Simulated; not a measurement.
Input file:

```
crystal:
  lattice:
    - [2.405488037, 0.0, 0.0]
    - [-1.2027440185, 2.1852656546, 0.0]
    - [0.0, 0.0, 4.1752150364]
  atoms:
    - { symbol: B, position: [0.6207527666, 0.3333333333, 0.999708731] }
    - { symbol: B, position: [0.3792472334, 0.6666666667, 0.499708731] }
    - { symbol: "N", position: [0.7158081291, 0.3333333333, 0.625291269] }
    - { symbol: "N", position: [0.2841918709, 0.6666666667, 0.125291269] }
basis:
  ecutwfc: 520.0
kpoints:
  mp_grid: { grid: [12, 12, 6] }
hamiltonian:
  xc: lda
  pseudopotentials: { kind: paw }
scf:
  occupations: { method: gaussian, width: 0.05 }
output:
  forces: true
  stress: true
  eigenvalues: true
  write_density: true
  write_potential: true
  elf: true
  volumetric_format: npy
```

Run with:

```sh
dft run input.yaml --threads 1 --pin off --max-ram 2048MiB --backend cpu --events-out ev --progress --plain --runs-dir out
```

Below, planes, directions and counts refer to the conventional cell (a = 2.41 Å, b = 4.18 Å, c = 2.49 Å, α = 90.00°, β = 118.83°, γ = 90.00°).

Space group P2₁; a structure from a database of computed crystals, not necessarily the ambient phase; changed on purpose from its base cell (mode 4 frozen in at -0.124 Å, normal strain along x -0.0467); not relaxed (largest force 1.5 eV/Å); computed pressure about 21 GPa in this cell.

All numbers below come from DFT LDA, scalar-relativistic, plane waves, PAW.

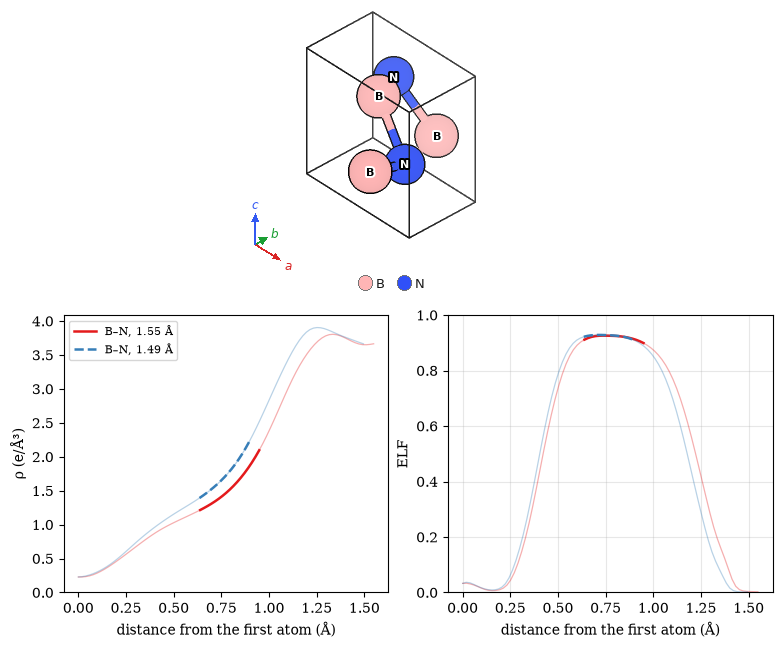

BN. Valence electron density and ELF along straight lines between neighbouring atoms. Thin, pale parts lie inside the atomic spheres. The structure is drawn too.

In a PAW calculation such maps are meaningful between the atoms, not at the nuclei.

**What kind of bonding do the profiles show?**

B–N (1.55 Å): ρ at the midpoint is about 1.5 e/Å³; the ELF peaks at about 0.95 between the atoms; a shared but strongly polarised pair.
B–N (1.49 Å): ρ at the midpoint is about 1.6 e/Å³; the ELF peaks at about 0.95 between the atoms, as expected for a polar covalent bond.

The LDA single point behind this (4 atoms in its input) took 23 s (wall time) on one thread of Arm Neoverse N1, with a peak memory of 0.38 GiB. The host was shared with other jobs. The program was a development build.
